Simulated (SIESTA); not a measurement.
# MoSi2: 7 runs along one coordinate

System: MoSi2 (3 atoms in the cell).
Method: Kohn-Sham DFT of a periodic cell, PBEsol, PseudoDojo 0.4 standard, converted to PSML, no spin polarisation (SIESTA 5.4.2).

The 7 runs differ only in the geometry, by an even scaling of the cell at fixed fractional positions. The structure derives from an entry of the Crystallography Open Database.

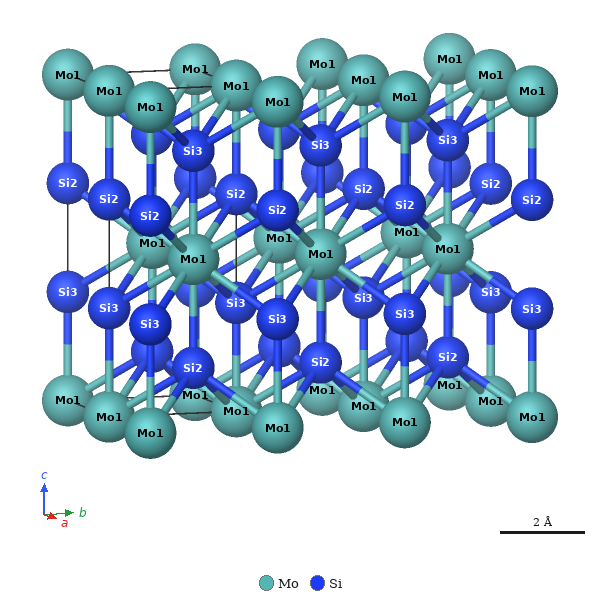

Figure 1. The structure of run 4 (ball-and-stick view of the cell 2 times as large as that of the calculation, set on its symmetry axes, repeated 2 × 3 × 1, seen slightly off an axis; atoms are numbered from 1 in the order of the input). An atom can appear more than once, as a periodic image.

### Input of run 4
```
SystemName                      Si2Mo
SystemLabel                     Si2Mo
NumberOfSpecies                 2
NumberOfAtoms                   3
%block ChemicalSpeciesLabel
  1  42 Mo
  2  14 Si
%endblock ChemicalSpeciesLabel

LatticeConstant                 1.0 Ang
%block LatticeVectors
    -1.6000000000     1.6000000000     3.9305000000
     1.6000000000    -1.6000000000     3.9305000000
     1.6000000000     1.6000000000    -3.9305000000
%endblock LatticeVectors
AtomicCoordinatesFormat         Fractional
%block AtomicCoordinatesAndAtomicSpecies
     0.0000000000     0.0000000000     0.0000000000  1  Mo
     0.6670000000     0.6670000000     0.0000000000  2  Si
     0.3330000000     0.3330000000     0.0000000000  2  Si
%endblock AtomicCoordinatesAndAtomicSpecies

%block kgrid.MonkhorstPack
   12   0   0  0.0
    0  12   0  0.0
    0   0  12  0.0
%endblock kgrid.MonkhorstPack
XC.Functional                   GGA
XC.Authors                      PBEsol
PAO.BasisSize                   DZP
PAO.EnergyShift                 0.003 Ry
Mesh.Cutoff                     800 Ry
OccupationFunction              FD
ElectronicTemperature           0.05 eV
MaxSCFIterations                120
SCF.MustConverge                false
SCF.Mixer.Method                Pulay
SCF.Mixer.Weight                0.25
SCF.Mixer.History               8
SCF.DM.Tolerance                5.0e-05
SCF.H.Tolerance                 1.0e-03 eV
WriteForces                     true
Charge.Mulliken                 end
%block PAO.Basis
  Mo 5
  n=4 0 2
    3.234 0.000
  n=5 0 2
    8.897 0.000
  n=4 1 2
    3.729 0.000
  n=5 1 1
    8.897
  n=4 2 2
    6.735 0.000
%endblock PAO.Basis
```

Command:
```bash
siesta Si2Mo.fdf > Si2Mo.out 2>&1
```

Run 3 differs from it as follows:
```diff
-    -1.6000000000     1.6000000000     3.9305000000
-     1.6000000000    -1.6000000000     3.9305000000
-     1.6000000000     1.6000000000    -3.9305000000
+    -1.5892614214     1.5892614214     3.9041200105
+     1.5892614214    -1.5892614214     3.9041200105
+     1.5892614214     1.5892614214    -3.9041200105
```

### Results, with one run withheld

```tsv
run	volume per atom (Å³)	free energy per atom, from the lowest run given (meV)	pressure (GPa)
1	12.611	28.56	13.55
2	12.879	10.60	8.01
3	13.148	?	?
4	13.416	0.00	−1.29
5	13.684	5.52	−5.23
6	13.953	17.39	−8.84
7	14.221	34.95	−12.05
```

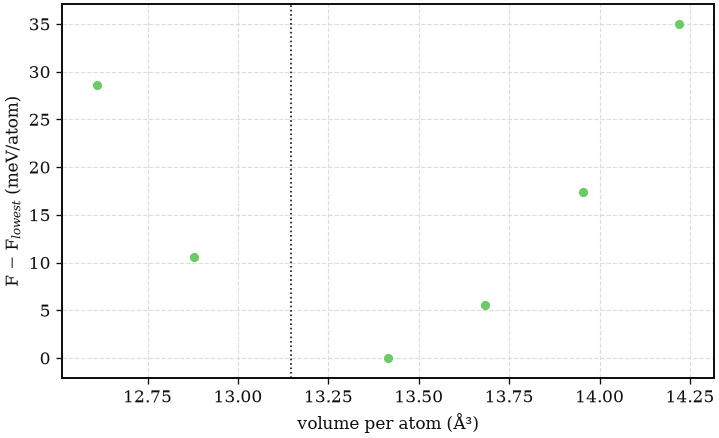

Figure 2. Free energy per atom of the runs given; the dotted line marks run 3.

What should run 3 give?

A cubic polynomial in V^(−2/3) (the Birch–Murnaghan form), fitted to the 6 runs given, misses them by at most 0.04 meV per atom. With x = V^(−2/3) − 0.17690 Å⁻², it reads F = 0.18472 − 1202.7 x + 6.3369e+05 x² + 6.3097e+05 x³ (meV per atom). At run 3 it gives 1.38 meV per atom, and the run itself gives 1.41. The slope of the fit gives a pressure −dF/dV of 3.09 GPa there, and the run prints 3.08 GPa. The fit has its minimum at 13.333 Å³ per atom, where V d²F/dV² gives 215 GPa. Cell shape and fractional positions are held, so this is the stiffness under even scaling; the relaxed bulk modulus wasn't computed.

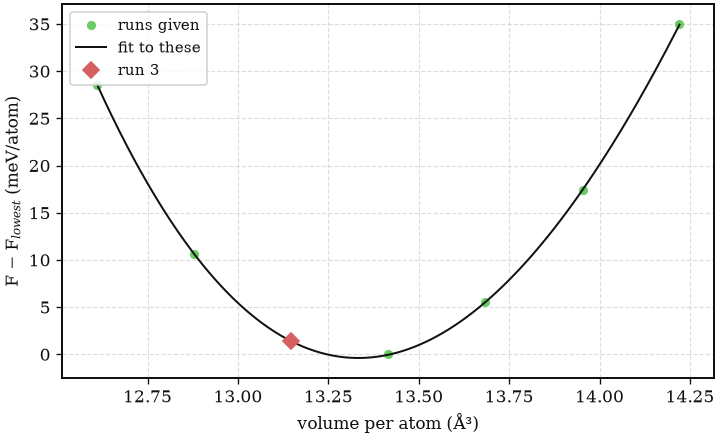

Figure 3. The fit and the withheld run.

### Some lines of the output (run 3)
```
[...]
outcell: Cell volume (Ang**3)        :     39.4434
stepf: Fermi-Dirac step function
siesta: Etot    =     -2139.821976
siesta: FreeEng =     -2139.826258
        iscf     Eharris(eV)        E_KS(eV)     FreeEng(eV)     dDmax    Ef(eV) dHmax(eV)
siesta: E_KS(eV) =            -2143.8297
siesta: E_KS - E_eggbox =     -2143.8297
siesta: Etot    =     -2143.829742
siesta: FreeEng =     -2143.831998
siesta:         Fermi =      -5.879668
siesta: Cell volume =         39.443354 Ang**3
    Orbital volume contribution        =           3.929090 eV
```

Notes: Points of doubt noted for this run: mulliken charges of long orbitals. With a small basis of atomic orbitals these values can differ much from converged plane-wave results.

Cost: 7 timed runs behind this (PBEsol single point; inputs of 3 atoms) took 2.8 to 3.7 min of wall time each (median 3.3 min), on one thread of Arm Neoverse V2. The hosts were shared with other jobs, which can slow a run.
